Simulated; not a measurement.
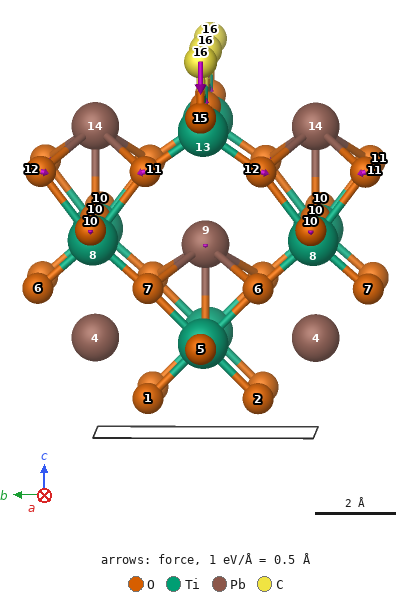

Starting geometry of a slab of composition Ti₃Pb₃CO₉ (cut from the Pm-3m phase) with the computed forces as purple arrows. Style: ball-and-stick. Shown: the cell of the calculation, outlined in the plane, without the vacuum (origin shifted), from a free direction.

Case: C put at a top O site. The slab is the (1 1 0) face of TiPbO3 with C on it. 7 atoms are held fixed.

Level of theory: DFT PBEsol, scalar-relativistic, plane waves, PAW.

Input file:
```yaml
crystal:
  lattice:
    - [3.9193288079, 0.0, 0.0]
    - [0.0, 5.5427679555, 0.0]
    - [0.0, 0.0, 25.9284599444]
  atoms:
    - { symbol: O, position: [0.5, 0.25, 0.327825101] }
    - { symbol: O, position: [0.5, 0.75, 0.327825101] }
    - { symbol: Ti, position: [0.5, 0.0, 0.3812679971] }
    - { symbol: Pb, position: [0.0, 0.5, 0.3812679971] }
    - { symbol: O, position: [0.0, 0.0, 0.3812679971] }
    - { symbol: O, position: [0.5, 0.75, 0.434710893] }
    - { symbol: O, position: [0.5, 0.25, 0.434710893] }
    - { symbol: Ti, position: [0.5, 0.5, 0.4815559209] }
    - { symbol: Pb, position: [0.0, 0.0, 0.4722678042] }
    - { symbol: O, position: [0.0, 0.5, 0.497031422] }
    - { symbol: O, position: [0.5, 0.2627526053, 0.5483505503] }
    - { symbol: O, position: [0.5, 0.7372473947, 0.5483505503] }
    - { symbol: Ti, position: [0.5, 0.0, 0.5874175232] }
    - { symbol: Pb, position: [0.0, 0.5, 0.587079276] }
    - { symbol: O, position: [0.0, 0.0, 0.6061841722] }
    - { symbol: C, position: [0.0, 0.0, 0.6609502479], spin: 2.0 }
basis:
  ecutwfc: 420
kpoints:
  mp_grid: { grid: [7, 5, 1] }
hamiltonian:
  xc: pbesol
scf:
  occupations: { method: gaussian, width: 0.05 }
output:
  forces: true
  eigenvalues: true
  populations: true
magnetization:
  spin_polarized: true
relax:
  adjacent_minimum: "off"
  f_tol: 0.03
  max_steps: 70
  constraints: [{ sites: [0, 1, 2, 3, 4, 5, 6] }]
efield:
  axis: 3
  dipole_correction: true
  ramp_width: 0.04
```

Run as
```bash
dft run input.yaml --threads 2 --pin off --max-ram 5120MiB --backend cpu --events-out ev --progress --plain --runs-dir out
```

What follows when this structure is relaxed?

It isn't relaxed: the largest force vector, on Ti13, is 1.97 eV/Å. The final displacements follow the starting forces only in part (cosine between the two patterns 0.53). The largest move is that of C16, 0.78 Å along the normal (−c). Largest moves by element: C 0.78 Å, O 0.71 Å, Ti 0.06 Å, Pb 0.04 Å. The cell doesn't change. Some distances before and after: Ti13–C16 2.734 → 2.234 Å, O10–Pb14 2.335 → 2.494 Å, O15–C16 1.420 → 1.349 Å, O11–Ti13 1.774 → 1.819 Å. Bond angles that change, for instance: O15–Ti13–C16 121.8° → 159.3°, C16–Ti13–C16 91.6° → 122.6°, Ti13–C16–Ti13 91.6° → 122.6°. Over 8 geometry steps the energy falls by 1.577 eV per cell of the calculation. The largest force component goes from 2 to 0.019 eV/Å.

Limits of the set-up: the periodic images lie only 3.9 Å apart, so the values are limited by the cell's size.

The PBEsol relaxation behind this (16 atoms in its input) took 27 min on 2 threads of Intel Xeon at 2.5 GHz (Skylake/Cascade Lake), with a peak memory of 1.6 GiB. The host was shared, and the program was a development build.
